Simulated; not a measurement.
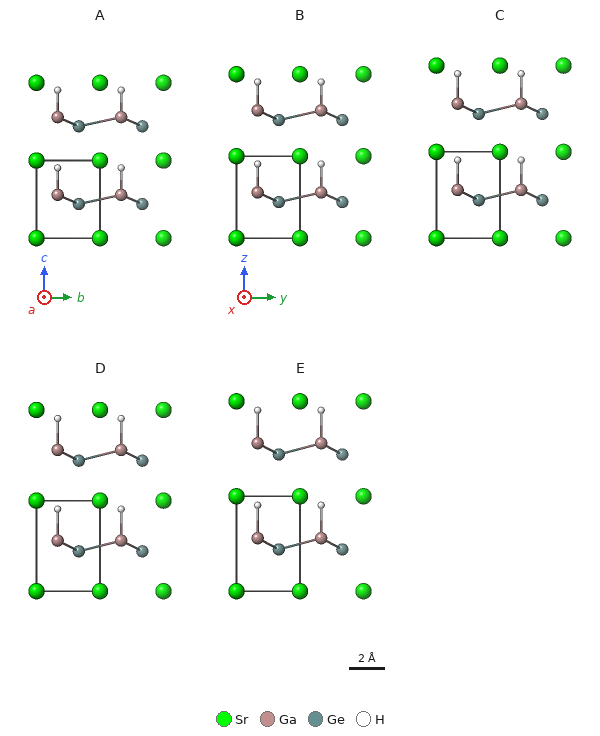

A scan of a crystal of SrGaGeH (P3m1) along one coordinate. x, y and z are the Cartesian axes of the input. Style: ball-and-stick. Shown: the cell of the calculation, repeated 2 × 2 × 2 with one cell outlined, along the a axis.

Computed with an electronic-structure code, DFT PBE, scalar-relativistic, plane waves, PAW. (plane-wave cutoff 420 eV; k-point mesh 9 × 9 × 8; occupations gaussian; smearing width 0.05 eV; no spin polarisation). Energies (free energies at the smearing named) are counted from the cell as listed in its source, which wasn't relaxed.

Question: Which coordinate changes from frame to frame?

Answer: The cell is strained along z alone, with the atoms kept at their fractional coordinates. In the frames the strain is −0.10 (A), −0.05 (B), 0.00 (C), 0.05 (D), 0.10 (E). Their energies are 81.7 meV/atom, 22.7 meV/atom, 0.0 meV/atom, 3.4 meV/atom, 25.3 meV/atom.

Cost: 7 of the runs behind this (PBE single point; inputs of 4 atoms) needed 9.8 to 13 s of wall time each (median 12 s), on one thread (processor not recorded). The program was a development build.
